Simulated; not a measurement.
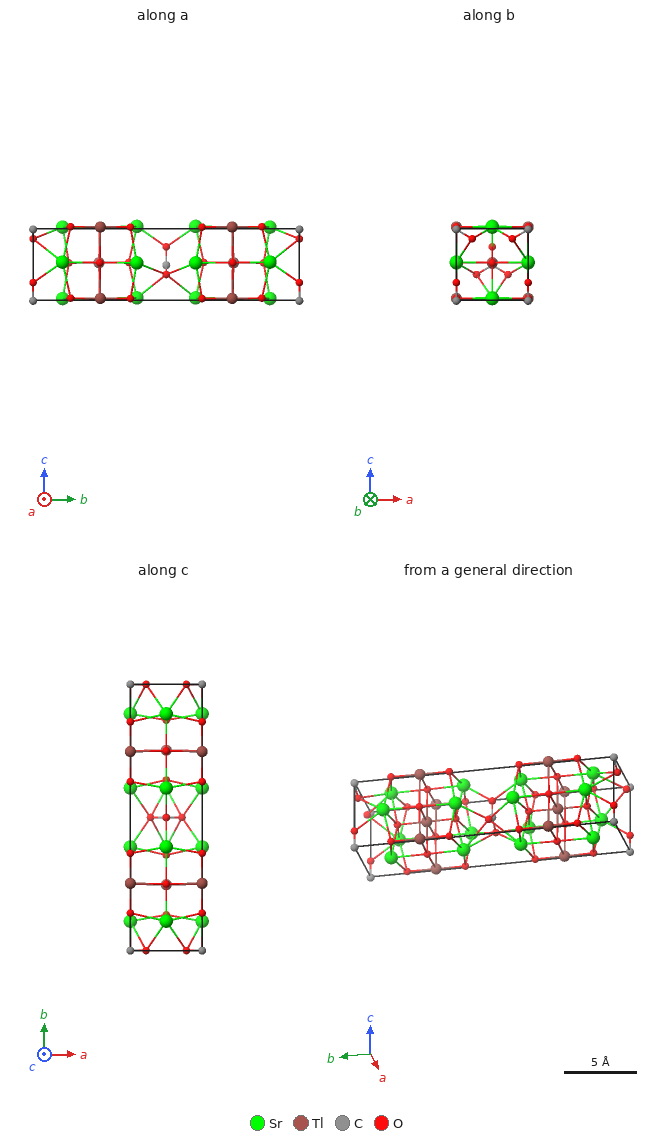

The structure above is drawn in ball-and-stick style and viewed along the a axis, along the b axis, along the c axis and from a general direction. Thin lines show the conventional unit cell, with boundary atoms drawn in all their periodic places.

Edges and angles: a = 5.05 Å, b = 18.72 Å, c = 5.02 Å, α = 90.00°, β = 90.00°, γ = 90.00°.

The composition is Sr4Tl2CO9.

**To which lattice type does it belong?**

Body-centred orthorhombic.

**What lies around Tl?**

Six O in a distorted octahedral arrangement at about 2.1 to 2.5 Å.

**To which atoms is each C bonded?**

Each C has three O in a trigonal planar arrangement at about 1.3 Å.

**Is the bonded network molecular, chain-like, layered or three-dimensional?**

The bonds build a three-dimensional framework.

Origin of the cell: a structure listed in the Materials Project. Earlier steps of the study may have refined or changed the cell and positions. It was run through an electronic-structure code as a DFT input.

Cost: the PBE0 single point behind this (16 atoms in its input) took 2.2 min on one NVIDIA H100 GPU, with 2 threads of AMD EPYC 7R13 (Zen 3). The host was shared, and the program was a development build.
